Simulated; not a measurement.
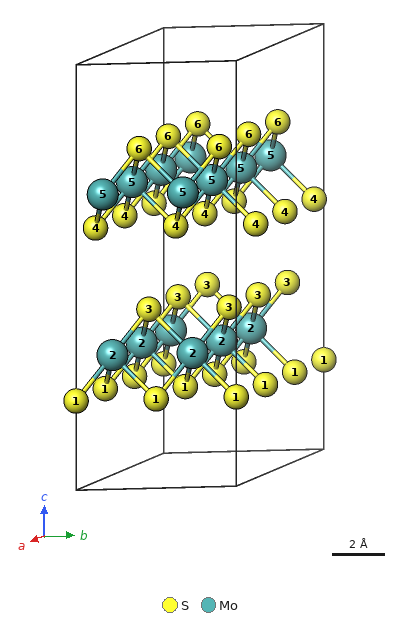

Fig. 1: The structure (ball-and-stick view of the 3 × 2 repeat of the cell, with the vacuum cut short, seen slightly off an axis; atoms are numbered from 1 in the order of the input).

Single-point calculation of MoS$_{2}$

The run: single-point calculation of MoS$_{2}$ (slab, 6 atoms in the cell). Method and program: DFT, PBE, dispersion d3bj, plane waves, PAW, PAW set soft_1, spin-polarised.

The structure derives from an entry of the Crystallography Open Database. Some settings of this run were made unusual or wrong on purpose. Figures and captions count atoms from 1; the log counts them from 0 in places.

Input file
```yaml
crystal:
  lattice:
    - [3.134659268, 0.0, 0.0]
    - [-1.567329634, 2.7146945583, 0.0]
    - [0.0, 0.0, 23.9375765799]
  atoms:
    - { symbol: S, position: [0.0, 0.0, 0.1879889547] }
    - { symbol: Mo, position: [0.6666666667, 0.3333333333, 0.2552219154] }
    - { symbol: S, position: [0.3333333333, 0.6666666667, 0.3224548761] }
    - { symbol: S, position: [0.3333333333, 1.0, 0.4578069235] }
    - { symbol: Mo, position: [1.0, 1.3333333333, 0.5250398842] }
    - { symbol: S, position: [0.6666666667, 1.6666666667, 0.5922728449] }
basis:
  ecutwfc: 420
kpoints:
  mp_grid: { grid: [12, 12, 1] }
hamiltonian:
  xc: pbe
  pseudopotentials: { kind: paw, paw: { folder: soft_1 } }
  dispersion: d3bj
scf:
  occupations: { method: gaussian, width: 0.1 }
  max_iter: 50
output:
  forces: true
  eigenvalues: true
efield:
  axis: 3
  dipole_correction: true
  ramp_width: 0.04
magnetization:
  spin_polarized: true
  initial_magnetization: 1
```

Launched with:
```bash
dft run input.yaml --threads 1 --pin off --max-ram 3072MiB --backend cpu --events-out ev --progress --plain --runs-dir out
```

Log
```
Engine: dft, aarch64-unknown-linux-gnu
Pseudopotentials: kind: paw
Pseudopotential: S, paw, valence charge 6, recommended cutoff 420 eV (normal), [file]
Pseudopotential: Mo, paw, valence charge 14, recommended cutoff 420 eV (normal), [file]
Functional definition: PBE
  parameter kappa = 0.804
  parameter beta = 0.06672455060314922
  exchange = pbe_x(kappa = kappa, mu = beta*pi^2/3)
  correlation = pbe_c(beta = beta)
Crystal: 6 atoms, lattice volume = 203.700 Å³
Basis set: ecut = 420 eV, 3957 PW (Γ), exchange–correlation on 48×48×324 points (8 copies of the dense FFT grid, shifted against one another)
Bands: 33, of which v1, the nominal top of the filled ones, is band 26 counted from 1 (25 counted from 0)
Symmetry: 1 space group operations
k-points: 74 of 144 (time reversal used)
Non-local potential: S, projectors of the file, l = 0: 2, l = 1: 2, l = 2: 1
Non-local potential: Mo, projectors of the file, l = 0: 3, l = 1: 2, l = 2: 2, l = 3: 1
PAW form: soft (Blöchl's): semilocal exchange-correlation on the pseudo side does not see the compensation charge
PAW one-centre angular grid: S, 110 points (default); XC on 64 Gauss nodes
PAW one-centre angular grid: Mo, 590 points (default); XC on 64 Gauss nodes
Initial density: superposition of atomic densities (neutral atoms: chi_scale 0, normalization atom)
Starting moments: Σ|m| = 1 μB on 6 of 6 sites
Initial wavefunctions: pseudopotential atomic-orbital guess
Functional: x = pbe(κ = 0.804, μ = 0.2195149727645171), c = pbe(β = 0.06672455060314922)
SCF iter   1: F=—  HF=-13524.565553 eV  |F-HF|=—  |Δ(HF+E_count)|=         —  Δρ=2.27e-2 (↑2.07e-2 ↓2.27e-2)  dr2=4.81e0  dr2_m=7.10e-3  M=1.000 μB ∫|m|=1.000 μB  β_m=1.00  ethr=3.10e-3  p=-0.000 e·Å  D=-1.31e-6 V/Å  ΔV_dip=0.00 eV  dr2_dipole=4.37e-8  V_vac-E_F(+/−)=4.88/4.88 eV  ⟨swp⟩=10.5  Hψ=30199  notcnv=0
Mixer restart at iter 1: flushing history
efield: sawtooth ramp at fractional position 0.8701 (placed from the atoms, in the widest stretch of the axis that holds none; the zero of the levels goes with the place), width 0.0400; the density the first Hamiltonian is built on has a dipole p = -0.000 e·Å; the dipole correction subtracts the counter field D = -1.31e-6 V/Å, which shifts the + side's vacuum level by +0.00 eV against the − side's; the planar-averaged density in the ramp window peaks in size at 1.8e-6 e/Å³
preconditioner: auto → LDOS  [metal: Δε(μ)=0.004 eV  Ē_g=8.074 eV  σ=0.100 eV  W_gap=0.02  n_scr=16 (ndim 8)  ℏωp=15.6 eV  f_vac=0.452  D(μ)=3.78/eV (n_scr^D=12)]
spin=Collinear: LDOS preconditioning applied to the charge; magnetization (m = ρ↑ − ρ↓) channel mixes plain (no charge-response kernel on spin).
SCF iter   2: F=—  HF=-13525.142481 eV  |F-HF|=—  |Δ(HF+E_count)|=         —  Δρ=1.41e-2 (↑1.41e-2 ↓1.18e-2)  dr2=1.27e0  dr2_m=3.28e-2  M=0.131 μB ∫|m|=0.150 μB  β_m=0.30  ethr=3.10e-3  p=0.000 e·Å  D=1.53e-4 V/Å  ΔV_dip=-0.00 eV  dr2_dipole=1.21e-5  V_vac-E_F(+/−)=4.88/4.88 eV  ⟨swp⟩=3.5  Hψ=10740  notcnv=0  defer=227
Mixer restart at iter 2: flushing history
density mixer auto → msr1: a metal under ldos (density of states about μ 0.94 of a free-electron gas's, 16 screened modes)
SCF iter   3: F=—  HF=-13525.646359 eV  |F-HF|=—  |Δ(HF+E_count)|=   5.04e-1  Δρ=9.16e-3 (↑9.16e-3 ↓7.55e-3)  dr2=3.99e-1  dr2_m=1.78e-2  M=0.107 μB ∫|m|=0.121 μB  β_m=0.48  ethr=2.45e-3  p=0.000 e·Å  D=6.57e-5 V/Å  ΔV_dip=-0.00 eV  dr2_dipole=1.10e-5  V_vac-E_F(+/−)=4.84/4.84 eV  ⟨swp⟩=2.2  Hψ=7221  notcnv=0  defer=227
SCF iter   4: F=—  HF=-13526.134279 eV  |F-HF|=—  |Δ(HF+E_count)|=   4.88e-1  Δρ=2.93e-3 (↑2.93e-3 ↓2.50e-3)  dr2=2.31e-2  dr2_m=2.68e-3  M=0.050 μB ∫|m|=0.058 μB  β_m=0.66  ethr=7.67e-4  p=-0.000 e·Å  D=-2.46e-4 V/Å  ΔV_dip=0.01 eV  dr2_dipole=1.52e-7  V_vac-E_F(+/−)=4.96/4.96 eV  ⟨swp⟩=4.0  Hψ=12749  notcnv=0  defer=196
SCF iter   5: F=—  HF=-13526.168864 eV  |F-HF|=—  |Δ(HF+E_count)|=   3.46e-2  Δρ=4.96e-4 (↑4.96e-4 ↓4.01e-4)  dr2=5.59e-4  dr2_m=1.82e-4  M=0.014 μB ∫|m|=0.018 μB  β_m=0.77  ethr=4.44e-5  p=-0.000 e·Å  D=-1.26e-4 V/Å  ΔV_dip=0.00 eV  dr2_dipole=2.91e-6  V_vac-E_F(+/−)=5.07/5.07 eV  ⟨swp⟩=2.8  Hψ=9698  notcnv=0  defer=190
SCF iter   6: F=—  HF=-13526.169917 eV  |F-HF|=—  |Δ(HF+E_count)|=   1.05e-3  Δρ=1.26e-4 (↑1.09e-4 ↓1.26e-4)  dr2=3.69e-5  dr2_m=1.81e-5  M=0.004 μB ∫|m|=0.006 μB  β_m=0.85  ethr=1.07e-6  p=-0.000 e·Å  D=-6.19e-5 V/Å  ΔV_dip=0.00 eV  dr2_dipole=6.83e-7  V_vac-E_F(+/−)=5.10/5.10 eV  ⟨swp⟩=2.8  Hψ=9849  notcnv=0  defer=190
SCF iter   7: F=—  HF=-13526.169953 eV  |F-HF|=—  |Δ(HF+E_count)|=   3.61e-5  Δρ=3.98e-5 (↑3.98e-5 ↓3.95e-5)  dr2=5.55e-6  dr2_m=2.08e-6  M=0.001 μB ∫|m|=0.002 μB  β_m=0.85  ethr=7.09e-8  p=-0.000 e·Å  D=-4.80e-6 V/Å  ΔV_dip=0.00 eV  dr2_dipole=4.91e-8  V_vac-E_F(+/−)=5.10/5.10 eV  ⟨swp⟩=2.5  Hψ=9384  notcnv=0  defer=190
SCF iter   8: F=—  HF=-13526.169954 eV  |F-HF|=—  |Δ(HF+E_count)|=   1.27e-6  Δρ=1.64e-5 (↑1.64e-5 ↓1.53e-5)  dr2=1.32e-6  dr2_m=2.95e-7  M=0.001 μB ∫|m|=0.001 μB  β_m=0.80  ethr=1.07e-8  p=-0.000 e·Å  D=-6.94e-6 V/Å  ΔV_dip=0.00 eV  dr2_dipole=4.20e-9  V_vac-E_F(+/−)=5.10/5.10 eV  ⟨swp⟩=3.1  Hψ=10224  notcnv=0  defer=190
SCF iter   9: F=—  HF=-13526.169954 eV  |F-HF|=—  |Δ(HF+E_count)|=   1.30e-7  Δρ=4.57e-6 (↑4.32e-6 ↓4.57e-6)  dr2=4.69e-8  dr2_m=3.03e-8  M=0.000 μB ∫|m|=0.000 μB  β_m=0.81  ethr=2.54e-9  p=-0.000 e·Å  D=-1.91e-6 V/Å  ΔV_dip=0.00 eV  dr2_dipole=7.04e-10  V_vac-E_F(+/−)=5.10/5.10 eV  ⟨swp⟩=2.2  Hψ=8733  notcnv=0  defer=190
SCF iter  10: F=—  HF=-13526.169954 eV  |F-HF|=—  |Δ(HF+E_count)|=   1.85e-8  Δρ=1.14e-6 (↑8.87e-7 ↓1.14e-6)  dr2=5.20e-9  dr2_m=1.47e-9  M=0.000 μB ∫|m|=0.000 μB  β_m=0.80  ethr=9.02e-11  p=-0.000 e·Å  D=-6.08e-7 V/Å  ΔV_dip=0.00 eV  dr2_dipole=1.31e-9  V_vac-E_F(+/−)=5.10/5.10 eV  ⟨swp⟩=3.4  Hψ=11200  notcnv=0  defer=190
SCF iter  11: F=—  HF=-13526.169954 eV  |F-HF|=—  |Δ(HF+E_count)|=   2.68e-9  Δρ=2.32e-7 (↑2.25e-7 ↓2.32e-7)  dr2=1.91e-10  dr2_m=5.74e-11  M=0.000 μB ∫|m|=0.000 μB  β_m=0.81  ethr=1.00e-11  p=-0.000 e·Å  D=-6.89e-7 V/Å  ΔV_dip=0.00 eV  dr2_dipole=2.23e-12  V_vac-E_F(+/−)=5.10/5.10 eV  ⟨swp⟩=2.7  Hψ=8874  notcnv=0  defer=190
SCF iter  12: F=-13526.169954 eV  HF=-13526.169954 eV  |F-HF|=1.11e-10  |Δ(HF+E_count)|=  3.07e-10  Δρ=7.92e-8 (↑7.57e-8 ↓7.92e-8)  dr2=1.28e-10  dr2_m=5.06e-12  M=-0.000 μB ∫|m|=0.000 μB  ethr=1.00e-12  p=-0.000 e·Å  D=-5.06e-7 V/Å  ΔV_dip=0.00 eV  dr2_dipole=4.87e-11  V_vac-E_F(+/−)=5.10/5.10 eV  ⟨swp⟩=10.4  Hψ=19234  notcnv=0
SCF 1 converged in 12 iterations: F = -13526.169954 eV  dr2 = 1.28e-10
  greatest PAW one-centre occupation: 0.999 electrons in one spin orbital (limit 2), on the Mo atom at site 4 (counted from 0), in its partial waves of l = 0
```

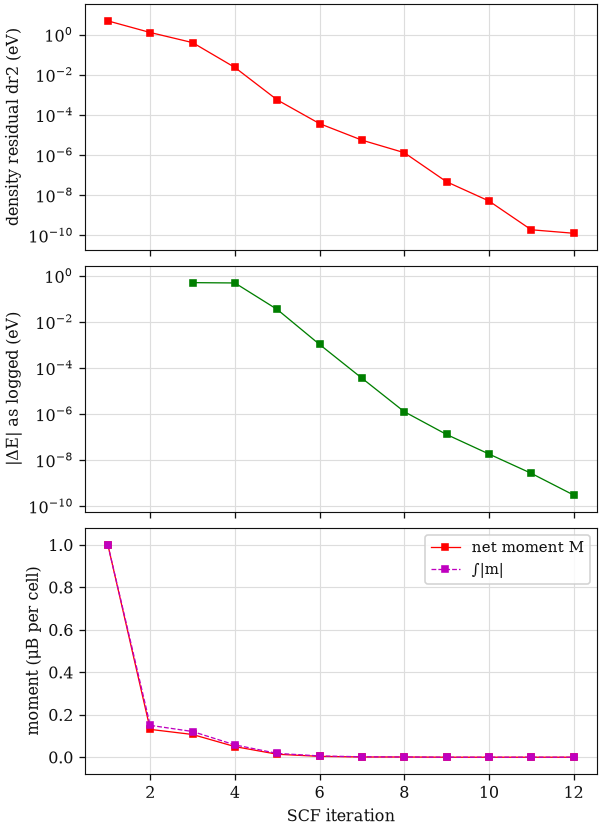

Fig. 2: Convergence of the self-consistent field: density residual dr2, size of the energy change and magnetic moment against the SCF iteration. The residual falls at every step. The net moment goes from 1.0 to 0.0 μB per cell, and ∫|m| falls to zero.

```
WARN: the starting moments were not kept: the SCF closed with an absolute magnetisation of 4.8e-6 μB, where they sum to 1 μB in size (6 sites). That is at most 0.1 of that sum. Measured as dr2_m measures the in/out step, that magnetisation stands 1.7e-12 eV from none, at or under the dr2_threshold of 1.0e-7 eV: it is no larger than a step whose dr2_m would equal this threshold. The system may hold no moment; this SCF shows only that its start led to no more than that. To try another start: raise the starting moments (crystal.atoms[].spin, magnetization.per_species, magnetization.initial_magnetization, or on a non-collinear deck that types none of these the spinor_matrix: blocks that start its atoms; where the total moment is fixed, keep their sum and leave initial_magnetization as it is; typed ones take the place of any that the run laid by itself, positive ones on a crystal's lanthanoids without a Hubbard term where scf.initial_density.shell_occupations: [] is typed) or, if the notice of its spin-set hold's release reads "site moments contracting" or "site moments show no strong build", lengthen the hold (scf.mixing.spin_hold: { on: { confirm: 4 } }). Each may lead to a state that holds a moment. A second SCF, from the converged charge density, with the starting moments and any scf.initial_density.shell_occupations laid on it anew, would have followed, and was not run: the deck does not ask for one (magnetization.retry_lost_moments is false, the default). To let it run, set magnetization.retry_lost_moments: true and run the deck again, where that key's refused combinations let it; where memory then withholds it, that run's warning says so.
SCF converged after 12 iterations
Magnetization: -0.0000 μB (26.0000 up, 26.0000 down)
Absolute magnetization: 0.0000 μB (∫|ρ↑−ρ↓|, with the PAW one-centre terms)
Spin contamination: 0.0000 ħ² per cell (⟨S²⟩ above its minimum at these occupations)
Per-site moments (μB) at R_I (Å): [(-3.6797307878635985e-7, 0.9990263251405334), (2.0664161105807046e-7, 0.9990263251405329), (-1.433153144778414e-7, 0.9990263251405329), (-1.4808441656891703e-7, 0.9990263251405331), (2.1264742623027564e-7, 0.9990263251405331), (-3.7286245203349996e-7, 0.9990263251410979)]
Free energy (F): -13526.169954 eV
Harris-Foulkes:  -13526.169954 eV  (|F-HF|=1.11e-10)
Internal energy: -13526.153303 eV  (E = F + TS)
E sigma→0 (E₀):  -13526.161628 eV
Entropy (-TS):   -0.016651 eV (-2.775 meV/atom)
Fermi energy:    3.421243 eV
Dipole field:    D = -0.000010 V/Å  (p = -0.000011 e·Å, saw-weighted, corrected)
Work function:   Φ+ = 5.1014 eV   Φ− = 5.1012 eV
Levels:          The Fermi level and band energies are counted from a zero that moves with the ramp; work functions are not
--- Per-component energies (eV) ---
  E_band       = -709.520210
  E_kinetic    = 1267.565978
  E_local      = -32802.854884  (includes V_loc(G=0)·N_el)
  E_nonlocal   = 434.397446
  E_hartree    = 15759.379674
  E_xc         = -707.935118
  E_vxc        = -770.192892  (∫ρ·V_xc dr)
  E_paw        = -8857.335767  (= ΣΔE_a)
  E_vpaw       = -357.195645  (= ΣTr[D̂ρ^β])
  E_aug_tail   = 0.000091  (compensation charges beyond the density's cutoff)
  E_efield     = 0.000000  (sawtooth field / dipole correction)
  E_vefield    = 0.000000  (∫n·V_field dr)
  E_ewald      = 11382.825839
  E_disp       = -2.196561  (pairwise vdW)
  E_smearing   = -0.016651  (= −TS)
  E_closure    = 0.000000  (closes the sum)
  Σ components = -13526.169954   (vs F -13526.169954, Δ=0.00e0)
--- Forces (eV/Å), atoms counted from 1 ---
  atom   1  S     -0.00160223     0.00893608     0.02872108
  atom   2  Mo     0.00766961    -0.03097462     0.04866825
  atom   3  S      0.01230982    -0.02661920     0.00099234
  atom   4  S     -0.01230988     0.02661911    -0.00099059
  atom   5  Mo    -0.00766965     0.03097474    -0.04866931
  atom   6  S      0.00160229    -0.00893601    -0.02872291
  max |Σ_I F_I| component: 1.14e-6 eV/Å
--- Band table (eV; the first three rows and the last of 148) ---
  k-point 0 ↑: bands = ["-58.3330", "-58.3330", "-32.4158", "-32.4158", "-32.2625", "-32.2625", "-32.2617", "-32.2617", "-11.5950", "-11.4955", "-10.5002", "-10.3527", "-3.2805", "-2.8807", "-0.2663", "-0.2657", "-0.2611", "-0.2609", "-0.1249", "0.7380", "2.0968", "2.5881", "2.5892", "2.5905", "2.5911", "2.6873", "3.3752", "3.3752", "3.4075", "3.4085", "6.6377", "6.6386", "6.6913"]
  k-point 1 ↑: bands = ["-58.3300", "-58.3300", "-32.4101", "-32.4100", "-32.2909", "-32.2909", "-32.2692", "-32.2691", "-11.4815", "-11.3820", "-10.4558", "-10.3131", "-3.1356", "-2.7348", "-0.9101", "-0.6887", "-0.2005", "-0.1977", "0.4192", "1.0202", "1.8537", "1.9549", "2.2120", "2.2175", "2.2292", "2.6355", "3.5092", "3.6294", "3.7309", "3.7440", "6.2857", "6.3351", "6.5902"]
  k-point 2 ↑: bands = ["-58.3217", "-58.3217", "-32.3948", "-32.3948", "-32.3696", "-32.3696", "-32.2873", "-32.2873", "-11.1573", "-11.0582", "-10.3287", "-10.1998", "-2.7423", "-2.3424", "-1.5368", "-1.3002", "-0.0792", "-0.0742", "0.4388", "0.5044", "0.9512", "1.4223", "1.7508", "1.7610", "2.1231", "2.4630", "3.6244", "3.8808", "4.1218", "4.1395", "5.7772", "5.9604", "6.5256"]
  k-point 73 ↓: bands = ["-58.2877", "-58.2877", "-32.6851", "-32.6851", "-32.3603", "-32.3603", "-32.3295", "-32.3295", "-9.9135", "-9.8694", "-9.1388", "-9.0835", "-3.6615", "-3.6058", "-1.9946", "-1.9517", "-1.6235", "-1.3942", "-0.5261", "-0.5144", "0.5144", "0.6513", "1.1611", "1.1952", "1.9373", "1.9737", "4.7345", "4.7346", "5.2747", "5.3718", "6.7820", "6.8557", "7.4878"]
```

What the run reported

```json
{"quantity": "outcome", "value": "converged"}
{"quantity": "electrons treated", "value": "52"}
{"quantity": "free energy", "value": "−13526.1700 eV"}
{"quantity": "Fermi energy", "value": "3.421 eV"}
{"quantity": "gap on the k-point mesh", "value": "none (metallic)"}
{"quantity": "net moment of the cell", "value": "0.00 μB"}
{"quantity": "integrated absolute moment", "value": "0.00 μB"}
{"quantity": "largest force (length of the vector)", "value": "0.058 eV/Å"}
{"quantity": "hardware", "value": "1 thread of Arm Neoverse V2, 24 GiB of memory available, shared host"}
{"quantity": "wall time", "value": "1.7 min"}
{"quantity": "peak memory", "value": "0.88 GiB"}
```

The input was spoiled on purpose: a spin that needn't suit the system (`magnetization`). It hardly changed the energy here: the run converged to that of the sound run within 1 meV per atom. The program warns: starting moments were lost or changed.
